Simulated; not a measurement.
System: CrAgS₂, space group R3m (No. 160).

Starting cell:
```xyz
4
Lattice="1.7487 1.0096 6.8270 -1.7487 1.0096 6.8270 0.0000 -2.0192 6.8270" Properties=species:S:1:pos:R:3 pbc="T T T"
Cr    0.0000    0.0000    0.0000
Ag    0.0000    0.0000    3.1950
S     0.0000    0.0000    5.5565
S     0.0000    0.0000   15.0351
```

Input of one of the runs behind the figure:
```
crystal:
  lattice:
    - [1.7486984309, 1.0096115098, 6.827]
    - [-1.7486984309, 1.0096115098, 6.827]
    - [0.0, -2.0192230197, 6.827]
  atoms:
    - { symbol: Cr, position: [0.0, 0.0, 0.0], spin: 4.5 }
    - { symbol: Ag, position: [0.156, 0.156, 0.156] }
    - { symbol: S, position: [0.2713, 0.2713, 0.2713] }
    - { symbol: S, position: [0.7341, 0.7341, 0.7341] }
basis:
  ecutwfc: 420
kpoints:
  mp_grid: { grid: [12, 12, 12] }
hamiltonian:
  xc: pbe
scf:
  occupations: { method: gaussian, width: 0.02 }
output:
  forces: true
  stress: true
  eigenvalues: true
  populations: true
magnetization:
  spin_polarized: true
```

Launched with:
```bash
dft run input.yaml --threads 1 --pin off --max-ram 2560MiB --backend cpu --events-out ev --progress --plain --runs-dir out
```

Computed with an electronic-structure code: several magnetic starts of one crystal ranked at fixed atoms, signs over the magnetic atoms (u up, d down), a propagation vector with a half doubling the cell with reversed moments; plane-wave DFT of a periodic cell. Level: PBE.

- cell charge: 0 e
- exact exchange fraction: 0
- potentials: PAW default
- wave cutoff: 420 eV
- k mesh: 12x12x12
- k shift: none
- occupation rule: Gaussian
- occupation width: 0.02 eV

The k mesh is that of the cell as given; doubled cells use half as many points along the doubled vectors; key: 1 = non-magnetic; 2 = ferromagnetic; 3 = parallel large; 4 = antiferromagnetic doubled q=(0 0 1/2); 5 = parallel small.

Predict the energy above the lowest of each magnetic start.

Among these starts the lowest is no. 4; the next, no. 2, is 1 meV/atom higher.

| magnetic start | energy above the lowest (meV/atom) | largest site moment (μB) | final order |
| --- | --- | --- | --- |
| no. 1 | 294 | 0.000 | non-magnetic |
| no. 2 | 1 | 2.662 | ferromagnetic |
| no. 3 | 1 | 2.662 | ferromagnetic |
| no. 4 | 0 | 2.557 | antiferromagnetic |
| no. 5 | 1 | 2.662 | ferromagnetic |

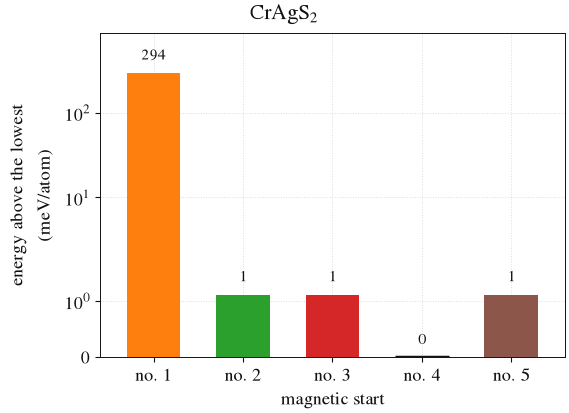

The energy axis is linear near zero and logarithmic beyond.

Cost: 5 timed runs behind this (PBE single point; inputs of 4 to 8 atoms) needed 32 s to 8.2 min of wall time each (median 2.3 min), on one thread of Arm Neoverse V1. The hosts were shared with other jobs. The program was a development build.
